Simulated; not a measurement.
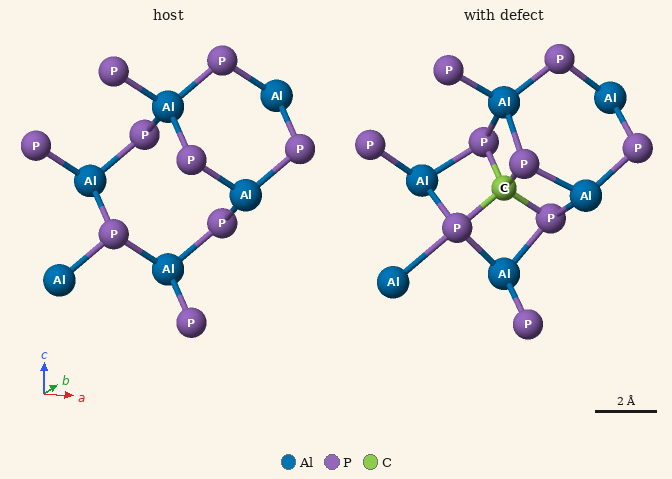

Left: perfect AlP. Right: the same region with one point defect, after relaxing the atoms in a supercell of 32 sites. Style: ball-and-stick. Shown: the atoms within 6.0 Å of one point, in a slice 4.2 Å thick across the line of sight, slightly off an axis.

Method: DFT PBE, scalar-relativistic, plane waves, PAW. (plane-wave cutoff 420 eV; k-point mesh 2 × 2 × 2; occupations gaussian; smearing width 0.01 eV; mesh shifted by (0.5, 0.5, 0.5); collinear spin) The cell is small and the k-mesh coarse, so the numbers are rough. A uniform background neutralises the charged cell. The axes drawn are those of the host's conventional cell.

Which defect is it?

Answer. An extra carbon atom is put between the host's atoms (an interstitial).

The charge state of the cell is +3.

How does the lattice respond?

Answer. The C atom starts with 4 P at 2.38 Å, 6 Al at 2.75 Å around its place and ends with 4 P at 2.05 Å. Of the host's atoms, a phosphorus atom moves furthest from its site, by 0.33 Å.

Wall times, where recorded: PBE single point (32 atoms), 3.9 s; PBE relaxation (33 atoms), 95 s. They ran on 4 threads of Arm Neoverse V1. This isn't a like-for-like benchmark. The machines were shared, and the program was a development build.
